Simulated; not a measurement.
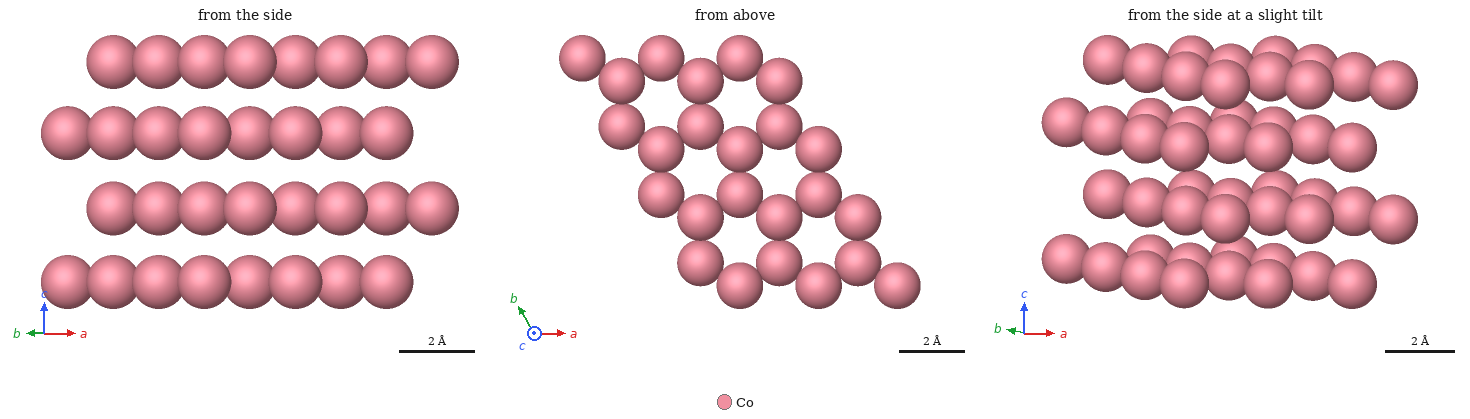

A spheres-only picture of a periodic slab, seen from the side, from above and from the side at a slight tilt. The surface normal points up in side views; the vacuum is left out. 3×4 cells are drawn in the plane, with atoms at the edges repeated.

The cell holds 4 Co. The slab was cut from bulk Co (P6_3/mmc).

Question: How far apart are the outermost atoms along the normal?

Answer: About 6 Å from the lowest to the highest atom.

Question: What is the order of the atomic planes, starting from the top?

Answer: Four planes: Co / Co / Co / Co.

Question: Name the surface by its Miller indices.

Answer: (0 0 1).

Electronic-structure method: DFT PBEsol, scalar-relativistic, plane waves, PAW. Parameters: a cutoff energy of 420 eV, k-point mesh 12×12×1, Gaussian smearing of 0.1 eV, collinear spins.

Question: Give the work function of each face.

Answer: 5.12 eV at the top and 5.16 eV at the bottom.

Starting structure: a structure based on an entry of the Materials Project, from which, or from its relaxed cell, a slab was cut. The atoms were relaxed in a fixed cell with DFT PBEsol, scalar-relativistic, plane waves, PAW, but for two held in place.

Cost: a run of the PBEsol relaxation behind this (4 atoms in its input) took 1.8 min (wall time) on 2 threads of Intel Xeon at 2.5 GHz (Skylake/Cascade Lake), with a peak memory of 0.51 GiB. Command: `dft run input.yaml --threads 2 --pin off --max-ram 5120MiB --backend cpu --events-out ev --progress --plain --runs-dir out`. The host was shared, and the program was a development build.
